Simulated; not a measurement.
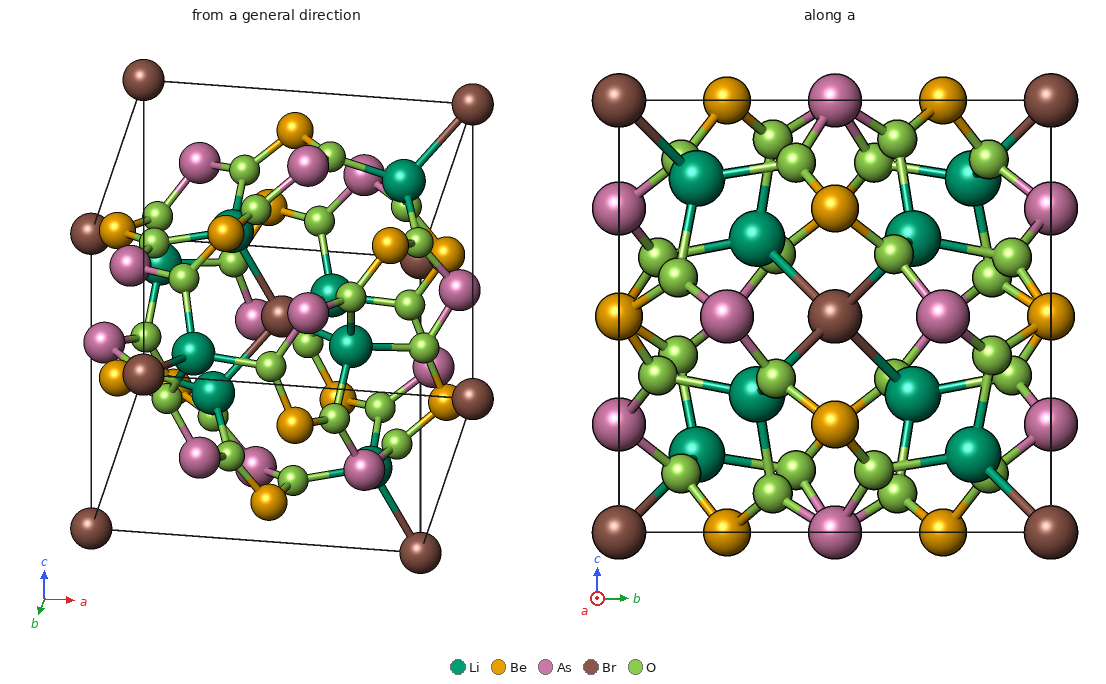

An orthographic ball-and-stick view of the structure, from a general direction and along the a axis. The conventional unit cell is outlined; an atom on or near a face, edge or corner is repeated at each equivalent position.

The composition is Li$_{4}$Be$_{3}$As$_{3}$BrO$_{12}$.

How many neighbours does Br have, and of what kind?

Answer. Four Li in a tetrahedral arrangement.

What does the coordination shell of Li look like?

Answer. Three O and one Br in a distorted tetrahedral arrangement.

Is the bonded network molecular, chain-like, layered or three-dimensional?

Answer. The bonds build a three-dimensional framework.

The cell started as a structure listed in the Materials Project. Earlier steps of the study may have refined or changed the cell and positions. The program was used for an electronic-structure calculation on it.

Timing: the run behind this (46 atoms in its input) needed 73 s (wall time) on one thread of Arm Neoverse V2. The host was shared, so the time is rough. The program was a development build.
